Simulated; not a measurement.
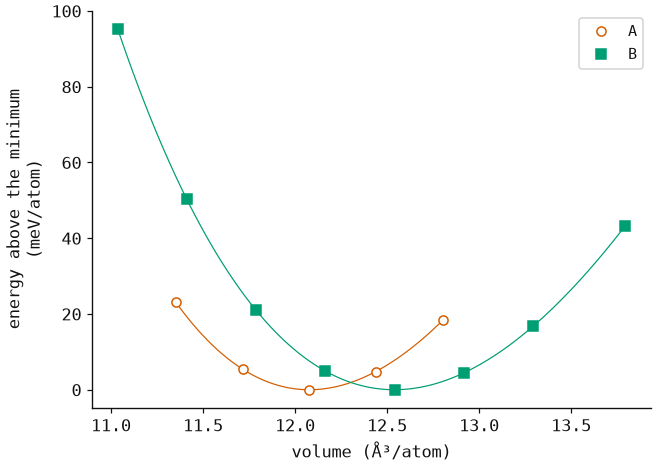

Plotted: energy above the minimum against volume, with one curve for each functional, for AlCu₃ (space group Fm-3m). The labels are replaced by letters. In alphabetical order the cases are: PBE; r2SCAN.

How it was computed, with an electronic-structure code: third-order Birch-Murnaghan fit to density functional energies at scaled volumes of the given relaxed cell, shape and atoms relaxed at each volume (as far as symmetry leaves them free); energies count from the fitted minimum; plane waves with PAW datasets, Γ-centred k mesh. All runs: no spin polarisation.

```tsv
setting	value
k mesh	12×12×12
occupations	Gaussian
smearing width	0.1 eV
```

Which letter stands for which functional?

A: r2SCAN; B: PBE.

Time and hardware: 13 of the runs behind this took 5.9 to 66 s of wall time each (median 8.3 s), on one thread of Intel Xeon 6975P-C (Granite Rapids) or Intel Xeon Platinum 8259CL (Skylake/Cascade Lake). Shared hosts; development build.
